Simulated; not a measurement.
**Ba7Ti8O24: single-point calculation (part 2 of 2)**

Continued. System: Ba7Ti8O24 (defect cell, 39 atoms in the cell). Method: DFT PBE, scalar-relativistic, plane waves, PAW, spin-polarised; cutoff 420 eV, 3×3×3 k-mesh, Gaussian smearing of 0.05 eV, collinear spins. The structure derives from an entry of the Crystallography Open Database.

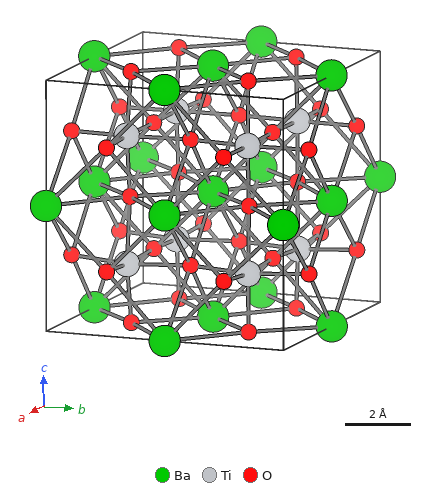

*The structure as given in the input (ball-and-stick view of the cell of the calculation, seen slightly off an axis). An atom can appear more than once, as a periodic image.*

The program's output, continued
```
--- Forces (eV/Å), atoms counted from 1 ---
  atom   1  Ba    -0.00016700    -0.01197121     0.00127272
  atom   2  Ba    -0.01118674     0.00442222    -0.00118907
  atom   3  Ba     0.00496190     0.00216168     0.00448733
  atom   4  Ba     0.01253859     0.00794604     0.00088625
  atom   5  Ba    -0.00266986     0.00120509     0.00821902
  atom   6  Ba     0.00228093    -0.00393450     0.01006379
  atom   7  Ba     0.00099239     0.00138944     0.00228373
  atom   8  Ti     0.00360525    -0.00202817    -0.01689911
  atom   9  Ti     0.00170007    -0.00953278     0.00548723
  atom  10  Ti    -0.00510039     0.00423650     0.00497519
  atom  11  Ti     0.00228487    -0.00168694     0.02348365
  atom  12  Ti     0.01037177     0.00484473     0.00669288
  atom  13  Ti     0.00328222    -0.00075399     0.02453039
  atom  14  Ti     0.00596507     0.00311293     0.02526493
  atom  15  Ti     0.00316973    -0.00021826     0.02913587
  atom  16  O     -0.00056702    -0.01249087     0.00608851
  atom  17  O      0.00031232     0.00118202    -0.00473869
  atom  18  O      0.00075230    -0.00103905    -0.00642423
  atom  19  O     -0.00000867    -0.00223249    -0.00656775
  atom  20  O      0.00056199    -0.00393746    -0.00423070
  atom  21  O     -0.00141297    -0.00072567    -0.00920711
  atom  22  O     -0.00123013     0.00864924    -0.00837047
  atom  23  O      0.00046453     0.00301278    -0.00723245
  atom  24  O      0.00910878     0.00598887     0.00418592
  atom  25  O      0.00225308     0.00184179    -0.00584198
  atom  26  O     -0.00004713    -0.00025092    -0.00800678
  atom  27  O     -0.01118587    -0.00458365    -0.00800685
  atom  28  O     -0.00253777    -0.00006335    -0.00554797
  atom  29  O     -0.00102651     0.00018022    -0.00908210
  atom  30  O     -0.00069199    -0.00110549    -0.00807601
  atom  31  O     -0.00373260    -0.00125273    -0.00755406
  atom  32  O     -0.01514547     0.00744345     0.00610415
  atom  33  O     -0.00427242     0.00218268    -0.00644624
  atom  34  O     -0.00153216    -0.00009253    -0.00438187
  atom  35  O     -0.00329814     0.00323898    -0.00745132
  atom  36  O     -0.00374436     0.00134074    -0.00663886
  atom  37  O      0.00861542    -0.00641069    -0.00905595
  atom  38  O     -0.00380129     0.00079320    -0.00811189
  atom  39  O      0.00013541    -0.00085848    -0.00423060
  max |Σ_I F_I| component: 1.30e-4 eV/Å
--- Band table (eV; the first three rows and the last of 28) ---
  k-point 0 ↑: bands = ["-47.1094", "-47.0789", "-47.0786", "-47.0782", "-47.0619", "-47.0613", "-47.0610", "-47.0563", "-23.4187", "-23.4176", "-23.3979", "-23.3977", "-23.3972", "-23.3836", "-23.3826", "-23.3818", "-23.3787", "-23.3767", "-23.3764", "-23.3658", "-23.3327", "-23.3323", "-23.3289", "-23.3272", "-23.3265", "-23.3230", "-23.3197", "-23.3191", "-23.3127", "-23.3061", "-23.3061", "-23.3003", "-15.3693", "-15.2805", "-15.2803", "-15.2511", "-15.1672", "-15.1670", "-15.1179", "-7.8274",
      "-7.8186", "-7.8184", "-7.6480", "-7.2863", "-7.2841", "-7.2836", "-7.0161", "-7.0159", "-7.0040", "-6.9837", "-6.9832", "-6.8779", "-6.8771", "-6.8753", "-6.8515", "-6.8411", "-6.8409", "-6.7509", "-6.7415", "-6.7409", "-6.6908", "-6.6901", "-6.6703", "-1.1907", "-1.1907", "-1.1828", "-0.6400", "-0.6399", "-0.6383", "-0.5770", "-0.5768", "-0.5760", "-0.5035", "-0.5011", "-0.5009", "-0.4159", "-0.4120", "-0.4119", "-0.2407", "-0.2406",
      "-0.2403", "-0.1970", "-0.1969", "-0.1917", "4.8781", "5.0428", "5.0461", "5.0466", "5.2942", "5.2945", "5.3081", "5.3122", "5.3128", "5.3460", "5.4866", "5.4871", "5.5168", "5.5350", "5.5366", "6.4860", "6.4907", "6.4917", "6.5178", "6.5186", "6.5212", "6.5306", "6.5328", "6.5334", "6.6997", "6.7000", "6.7146", "6.8610", "6.8823", "6.8828", "6.9620", "6.9622", "6.9880", "7.0798", "7.1196", "7.1200",
      "7.1790", "7.2537", "7.2553", "7.4593", "7.5154", "7.5156", "7.5215", "7.5218", "7.5333", "7.6095", "7.6235", "7.6249", "7.9179", "7.9183", "8.0909", "8.2556", "8.2569", "8.2583", "8.2826", "8.2836", "8.2902", "8.3044", "8.3047", "8.3572", "8.4168", "8.4186", "8.4296", "8.7214", "8.8241", "8.8248", "9.0691", "9.1453", "9.1454", "9.1565", "9.1566", "9.1706", "11.6032", "11.6082", "11.7224", "11.7251",
      "11.7483", "11.8792", "12.9453", "12.9476", "12.9579", "13.0248", "13.0271", "13.0376", "13.0509", "13.0636", "13.0644", "13.0701", "13.0820", "13.0829", "13.3758", "13.4184", "13.4188", "13.5495", "13.6319", "13.6337", "13.6458", "13.6462", "13.6514", "13.6740", "13.6780", "14.2379", "14.2385", "14.2570", "14.8192", "14.8194", "15.3173", "15.3209", "15.3474", "16.1812", "16.1843", "16.3989"]
  k-point 1 ↑: bands = ["-47.1094", "-47.0789", "-47.0786", "-47.0782", "-47.0620", "-47.0613", "-47.0610", "-47.0564", "-23.4180", "-23.4142", "-23.3978", "-23.3948", "-23.3936", "-23.3838", "-23.3817", "-23.3783", "-23.3755", "-23.3719", "-23.3715", "-23.3625", "-23.3372", "-23.3345", "-23.3343", "-23.3309", "-23.3281", "-23.3270", "-23.3216", "-23.3187", "-23.3149", "-23.3102", "-23.3060", "-23.3032", "-15.3447", "-15.2963", "-15.2691", "-15.2523", "-15.1790", "-15.1626", "-15.1315", "-7.7598",
      "-7.7066", "-7.7005", "-7.6506", "-7.4413", "-7.4374", "-7.1630", "-6.9940", "-6.9858", "-6.9815", "-6.9726", "-6.9664", "-6.8857", "-6.8704", "-6.8675", "-6.8431", "-6.8367", "-6.8357", "-6.8057", "-6.7770", "-6.7685", "-6.7641", "-6.7455", "-6.7110", "-1.0609", "-1.0551", "-0.9748", "-0.7543", "-0.7510", "-0.6075", "-0.5454", "-0.5201", "-0.5190", "-0.5098", "-0.4808", "-0.4741", "-0.4640", "-0.4525", "-0.4120", "-0.4070", "-0.3024",
      "-0.3011", "-0.2861", "-0.2736", "-0.2691", "4.9891", "5.0511", "5.1828", "5.1847", "5.2758", "5.2787", "5.4924", "5.5152", "5.5196", "5.5349", "5.6749", "5.7115", "5.8173", "5.8238", "5.8394", "6.2227", "6.2309", "6.4028", "6.4662", "6.4784", "6.4965", "6.5166", "6.5237", "6.5348", "6.5536", "6.5635", "6.6515", "6.6565", "6.6976", "6.7191", "6.8488", "6.8669", "6.8918", "6.9278", "6.9667", "7.0643",
      "7.1509", "7.1805", "7.3207", "7.3240", "7.5280", "7.6174", "7.6296", "7.6477", "7.6868", "7.7178", "7.7342", "7.7784", "7.9001", "7.9269", "7.9942", "8.0858", "8.1004", "8.2140", "8.2150", "8.2503", "8.2984", "8.3209", "8.3523", "8.3735", "8.4341", "8.4530", "8.4721", "8.5088", "8.7207", "8.7321", "8.9107", "8.9138", "8.9279", "8.9606", "9.1355", "9.1529", "11.6479", "11.7391", "11.9704", "11.9744",
      "12.0101", "12.0926", "12.6226", "12.6915", "12.7254", "12.7442", "12.9528", "12.9655", "13.0193", "13.0474", "13.0677", "13.0726", "13.1207", "13.1570", "13.2423", "13.2959", "13.3924", "13.4695", "13.4758", "13.5783", "13.6544", "13.6748", "14.0174", "14.0215", "14.2498", "14.2564", "14.2860", "14.9572", "15.0717", "15.1970", "15.2403", "15.6693", "15.6852", "15.9990", "16.1710", "16.3099"]
  k-point 2 ↑: bands = ["-47.1094", "-47.0789", "-47.0786", "-47.0782", "-47.0620", "-47.0613", "-47.0610", "-47.0564", "-23.4186", "-23.4137", "-23.3979", "-23.3949", "-23.3937", "-23.3838", "-23.3821", "-23.3782", "-23.3753", "-23.3715", "-23.3714", "-23.3624", "-23.3366", "-23.3345", "-23.3339", "-23.3311", "-23.3275", "-23.3273", "-23.3219", "-23.3192", "-23.3150", "-23.3103", "-23.3061", "-23.3033", "-15.3447", "-15.2963", "-15.2692", "-15.2521", "-15.1789", "-15.1628", "-15.1314", "-7.7600",
      "-7.7065", "-7.7005", "-7.6508", "-7.4414", "-7.4375", "-7.1625", "-6.9943", "-6.9855", "-6.9815", "-6.9727", "-6.9663", "-6.8852", "-6.8700", "-6.8672", "-6.8433", "-6.8366", "-6.8361", "-6.8061", "-6.7763", "-6.7683", "-6.7646", "-6.7459", "-6.7112", "-1.0609", "-1.0551", "-0.9747", "-0.7544", "-0.7510", "-0.6078", "-0.5454", "-0.5197", "-0.5189", "-0.5099", "-0.4809", "-0.4738", "-0.4640", "-0.4529", "-0.4121", "-0.4072", "-0.3023",
      "-0.3009", "-0.2863", "-0.2735", "-0.2688", "4.9891", "5.0514", "5.1824", "5.1842", "5.2754", "5.2778", "5.4922", "5.5155", "5.5192", "5.5338", "5.6748", "5.7116", "5.8180", "5.8252", "5.8392", "6.2225", "6.2303", "6.4024", "6.4661", "6.4793", "6.4971", "6.5170", "6.5243", "6.5348", "6.5534", "6.5637", "6.6519", "6.6570", "6.6973", "6.7183", "6.8491", "6.8671", "6.8925", "6.9277", "6.9663", "7.0649",
      "7.1501", "7.1799", "7.3212", "7.3227", "7.5287", "7.6173", "7.6297", "7.6479", "7.6867", "7.7180", "7.7346", "7.7792", "7.8999", "7.9271", "7.9939", "8.0857", "8.1003", "8.2140", "8.2150", "8.2497", "8.3004", "8.3224", "8.3520", "8.3728", "8.4338", "8.4527", "8.4722", "8.5083", "8.7205", "8.7331", "8.9109", "8.9139", "8.9281", "8.9605", "9.1355", "9.1528", "11.6501", "11.7420", "11.9686", "11.9723",
      "12.0085", "12.0909", "12.6193", "12.6893", "12.7241", "12.7425", "12.9544", "12.9660", "13.0206", "13.0480", "13.0683", "13.0738", "13.1206", "13.1571", "13.2423", "13.2957", "13.3919", "13.4699", "13.4760", "13.5787", "13.6559", "13.6769", "14.0173", "14.0210", "14.2498", "14.2557", "14.2845", "14.9582", "15.0694", "15.1971", "15.2401", "15.6712", "15.6862", "15.9994", "16.1708", "16.3097"]
  k-point 13 ↓: bands = ["-47.1139", "-47.0848", "-47.0846", "-47.0841", "-47.0689", "-47.0683", "-47.0681", "-47.0637", "-23.4166", "-23.4155", "-23.3961", "-23.3959", "-23.3953", "-23.3821", "-23.3803", "-23.3797", "-23.3768", "-23.3751", "-23.3750", "-23.3638", "-23.3459", "-23.3455", "-23.3442", "-23.3438", "-23.3435", "-23.3345", "-23.3325", "-23.3315", "-23.3278", "-23.3210", "-23.3207", "-23.3178", "-15.3023", "-15.2761", "-15.2754", "-15.2553", "-15.1844", "-15.1841", "-15.1623", "-7.5806",
      "-7.5318", "-7.5149", "-7.5142", "-7.3673", "-7.3576", "-7.3210", "-7.1199", "-6.9719", "-6.9578", "-6.9423", "-6.9216", "-6.9168", "-6.8369", "-6.8340", "-6.8230", "-6.8190", "-6.8011", "-6.7991", "-6.7943", "-6.7881", "-6.7682", "-6.7528", "-6.7487", "-0.9232", "-0.9231", "-0.7594", "-0.7277", "-0.7247", "-0.6949", "-0.6907", "-0.6511", "-0.6300", "-0.5960", "-0.5950", "-0.5486", "-0.5464", "-0.5391", "-0.3672", "-0.3614", "-0.2868",
      "-0.2553", "-0.2458", "-0.2448", "-0.1669", "5.3398", "5.4133", "5.4211", "5.4655", "5.5641", "5.5853", "5.6132", "5.7141", "5.7481", "5.8312", "5.8638", "5.8695", "5.9937", "6.0759", "6.0929", "6.1566", "6.1703", "6.1890", "6.2645", "6.2894", "6.4975", "6.4995", "6.5313", "6.5402", "6.5704", "6.6120", "6.6422", "6.6573", "6.6920", "6.6944", "6.7442", "6.7513", "6.8361", "6.8445", "6.9370", "6.9621",
      "6.9877", "7.0369", "7.0511", "7.1143", "7.1493", "7.1552", "7.3352", "7.3653", "7.4414", "7.4506", "7.5902", "7.6901", "8.1737", "8.2171", "8.2551", "8.2734", "8.2928", "8.2997", "8.3805", "8.3920", "8.4328", "8.4337", "8.4734", "8.5000", "8.5039", "8.5321", "8.5500", "8.5516", "8.6395", "8.6804", "8.7470", "8.7714", "8.8294", "8.8809", "8.8946", "8.9256", "12.0365", "12.1459", "12.1949", "12.2289",
      "12.2531", "12.3119", "12.6666", "12.6799", "12.7315", "12.7364", "12.7692", "12.7770", "12.7971", "12.8102", "12.8344", "12.8359", "12.8989", "12.9059", "13.0417", "13.1156", "13.1207", "13.1599", "13.2384", "13.2431", "14.5711", "14.6052", "14.6232", "14.6386", "14.6624", "14.9300", "14.9426", "15.0236", "15.5082", "15.5105", "15.5795", "15.9042", "15.9090", "16.0491", "16.0692", "16.1751"]
--- Löwdin populations: 39 sites ---
  site symbol       q [e]    m [muB]
     0     Ba      8.2207    -0.0003
     1     Ba      8.2208    -0.0003
     2     Ba      8.2321    -0.0003
     3     Ba      8.2207    -0.0003
     4     Ba      8.2320    -0.0002
     5     Ba      8.2320    -0.0003
     6     Ba      8.2333    -0.0001
     7     Ti     10.7721    -0.0065
     8     Ti     10.7750    -0.0084
     9     Ti     10.7751    -0.0083
    10     Ti     10.7785    -0.0099
    11     Ti     10.7750    -0.0085
    12     Ti     10.7785    -0.0101
    13     Ti     10.7786    -0.0100
    14     Ti     10.7817    -0.0105
    15      O      6.7921     0.0147
    16      O      6.8707     0.0217
    17      O      6.7756     0.0217
    18      O      6.8645     0.0247
    19      O      6.7752     0.0222
    20      O      6.8642     0.0254
    21      O      6.7574     0.0298
    22      O      6.8567     0.0261
    23      O      6.7916     0.0146
    24      O      6.7749     0.0218
    25      O      6.7751     0.0215
    26      O      6.7573     0.0291
    27      O      6.8704     0.0214
    28      O      6.8642     0.0248
    29      O      6.8638     0.0244
    30      O      6.8563     0.0256
    31      O      6.7929     0.0150
    32      O      6.7758     0.0222
    33      O      6.8714     0.0220
    34      O      6.8650     0.0253
    35      O      6.7756     0.0225
    36      O      6.7575     0.0303
    37      O      6.8646     0.0256
    38      O      6.8568     0.0267
  spilling = 0.008143 (of n_electrons = 310.000000)
--- Bader charges: 39 sites ---
  site symbol  charge [e]  shift [e]    m [muB]
     0     Ba      1.5430     0.0000    -0.0004
     1     Ba      1.5430     0.0000    -0.0004
     2     Ba      1.5332     0.0000    -0.0002
     3     Ba      1.5430     0.0000    -0.0004
     4     Ba      1.5332     0.0000    -0.0001
     5     Ba      1.5332     0.0000    -0.0002
     6     Ba      1.5450     0.0000    -0.0003
     7     Ti      2.2043     0.0041    -0.0046
     8     Ti      2.2078     0.0042    -0.0059
     9     Ti      2.2077     0.0042    -0.0059
    10     Ti      2.2117     0.0040    -0.0070
    11     Ti      2.2078     0.0042    -0.0060
    12     Ti      2.2118     0.0040    -0.0071
    13     Ti      2.2117     0.0040    -0.0071
    14     Ti      2.2165     0.0039    -0.0074
    15      O     -1.1758     0.0016     0.0139
    16      O     -1.2138     0.0009     0.0205
    17      O     -1.1610     0.0017     0.0205
    18      O     -1.2106     0.0010     0.0234
    19      O     -1.1606     0.0017     0.0210
    20      O     -1.2103     0.0010     0.0240
    21      O     -1.1445     0.0019     0.0282
    22      O     -1.2075     0.0012     0.0248
    23      O     -1.1755     0.0016     0.0137
    24      O     -1.1605     0.0017     0.0206
    25      O     -1.1606     0.0017     0.0203
    26      O     -1.1446     0.0019     0.0276
    27      O     -1.2137     0.0009     0.0202
    28      O     -1.2104     0.0010     0.0234
    29      O     -1.2103     0.0010     0.0231
    30      O     -1.2074     0.0012     0.0243
    31      O     -1.1763     0.0015     0.0141
    32      O     -1.1611     0.0017     0.0210
    33      O     -1.2142     0.0009     0.0208
    34      O     -1.2108     0.0009     0.0240
    35      O     -1.1609     0.0017     0.0213
    36      O     -1.1445     0.0019     0.0287
    37      O     -1.2105     0.0010     0.0243
    38      O     -1.2075     0.0011     0.0253
  estimated error of the sums over rays = 7.1e-4 e
```

Summary

- outcome: converged
- electrons treated: 310
- free energy: −75318.7539 eV
- Fermi energy: 9.018 eV
- gap on the k-point mesh: none (metallic)
- net moment of the cell: 0.48 μB
- integrated absolute moment: 0.61 μB
- largest force (length of the vector): 0.029 eV/Å
- hardware: 4 threads of Arm Neoverse V2, 24 GiB of memory available, shared host
- wall time: 8.4 min (CPU time 33 min)
- peak memory: 3.4 GiB
